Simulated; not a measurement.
EuCo2P2

Input

```
crystal:
  lattice:
    - [-1.8907567861, 1.8907567861, 5.4349555715]
    - [1.8907567861, -1.8907567861, 5.4349555715]
    - [1.8907567861, 1.8907567861, -5.4349555715]
  atoms:
    - { symbol: Eu, position: [0.0, 0.0, 0.0], spin: 7.0 }
    - { symbol: Co, position: [0.25, 0.75, 0.5], spin: 2.0 }
    - { symbol: Co, position: [0.75, 0.25, 0.5], spin: 2.0 }
    - { symbol: P, position: [0.35210118, 0.35210118, 0.0] }
    - { symbol: P, position: [0.64789882, 0.64789882, 0.0] }
hamiltonian:
  xc: revpbe
  pseudopotentials: { kind: paw }
magnetization:
  spin_polarized: true
kpoints:
  mp_grid: { grid: [10, 10, 10] }
  band_path:
    path:
      - [[0.0, 0.0, 0.0], [0.0, 0.0, 0.5], [-0.0605130919, 0.0605130919, 0.5], [-0.2802565459, 0.2802565459, 0.2802565459], [0.0, 0.0, 0.0], [0.5, 0.5, -0.5], [0.2802565459, 0.7197434541, -0.2802565459], [0.0, 0.5, 0.0], [0.25, 0.25, 0.25], [0.5, 0.5, -0.0605130919], [0.5, 0.5, -0.5]]
      - [[0.0, 0.0, 0.5], [0.25, 0.25, 0.25]]
    npoints: 14
scf:
  occupations: { method: fermi_dirac, width: 0.05 }
  n_extra_bands: 12
output:
  forces: true
  stress: true
  eigenvalues: true
  fatbands: true
  write_density: true
  write_potential: true
  elf: true
  volumetric_format: npy
```

Run with:

```sh
dft run input.yaml --threads 2 --pin off --max-ram 5632MiB --backend cpu --events-out ev --progress --plain --runs-dir out
```

Below, planes, directions and counts refer to the conventional cell (a = 3.78 Å, b = 3.78 Å, c = 10.87 Å, α = 90.00°, β = 90.00°, γ = 90.00°).

Space group I4/mmm; a cell that goes back to a database of computed crystals (as listed there, or changed since), not necessarily the ambient phase; not relaxed (largest force 0.7 eV/Å); computed pressure about 4 GPa in this cell; no Hubbard U on the f states and no spin–orbit coupling; spin-polarised.

These are results of an electronic-structure code, Kohn-Sham DFT of a periodic cell, revPBE, built-in PAW, not measurements.

### What will maps of the valence pseudo-density, electron localisation function and spin density show?

Co–P (2.19 Å): the density is about 0.64 e/Å³ at the midpoint; the ELF peaks at about 0.75 in the valence shell of P, 0.8 Å from its nucleus, and is about 0.45 at the midpoint.
The largest spin moments sit on Eu: +6.7 μB (×2) in one cell of 10 atoms, with smaller moments on other sites: Co (up to +0.48 μB): parallel main moments, as the calculation's own cell holds one site of this kind. The cell of the calculation (5 atoms) carries 7.8 μB of net spin moment.

### Metal or insulator at this level of theory?

It is gapless in this calculation (a metal or semimetal).

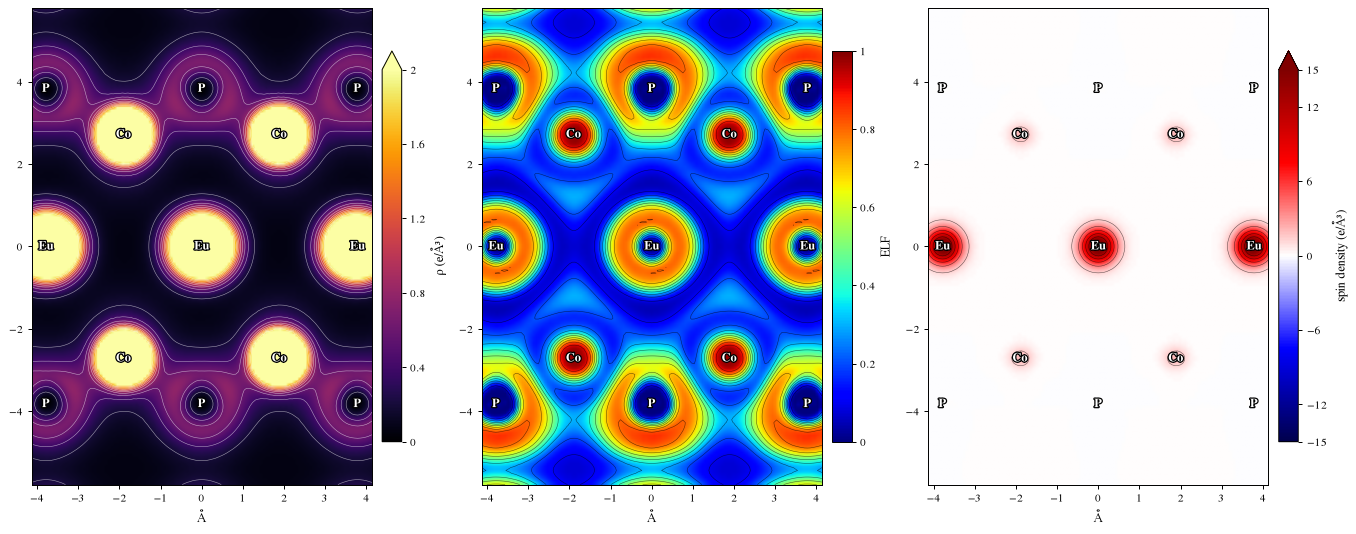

Computed valence pseudo-density, electron localisation function and spin density on the (010) plane of the conventional cell, in this order. 

The density is the valence pseudo-density of a PAW calculation; it isn't the true density close to the nuclei.

Timing: the revPBE band structure behind this (5 atoms in its input) took 38 s of wall time on 2 threads of Intel Xeon Platinum 8488C (Sapphire Rapids), with a peak memory of 1 GiB. The host was shared, and the program was a development build.
